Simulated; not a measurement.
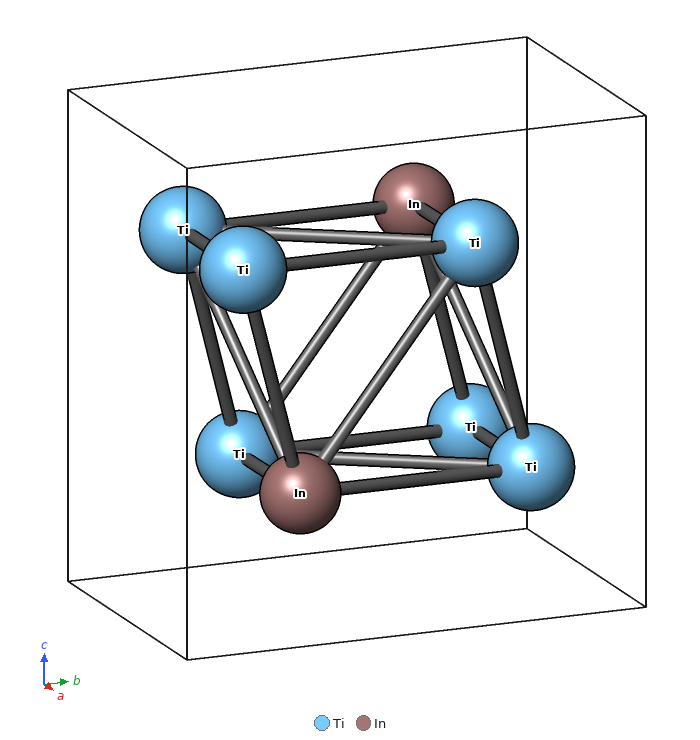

We look at a ball-and-stick model of the crystal slightly off an axis. The wireframe shows the conventional unit cell.

Q: Count the atoms and give the formula.

A: Ti3In. The cell holds 6 Ti, 2 In, counting shared atoms by their share.

Q: Which of the Bravais lattices applies?

A: Primitive hexagonal.

Q: Determine the space group.

A: P6_3/mmc (No. 194), with Ti on 6h and In on 2d.

Q: Describe the bonded network.

A: The bonds build a three-dimensional framework.

Its origin is a structure listed in the Materials Project. The cell was then strained or its atoms displaced on purpose. It was relaxed at fixed volume with DFT PBE, scalar-relativistic, plane waves, PAW.

At this level of theory the run's own cell isn't at rest (compressed, at 12 GPa), so its distances can differ from those at equilibrium, the more so the softer the solid.

Time and hardware: a run of the PBE fixed-volume relaxation behind this (8 atoms in its input) needed 40 s of wall time on one thread of Arm Neoverse V2, with a peak memory of 0.53 GiB. The host was shared, and the program was a development build.
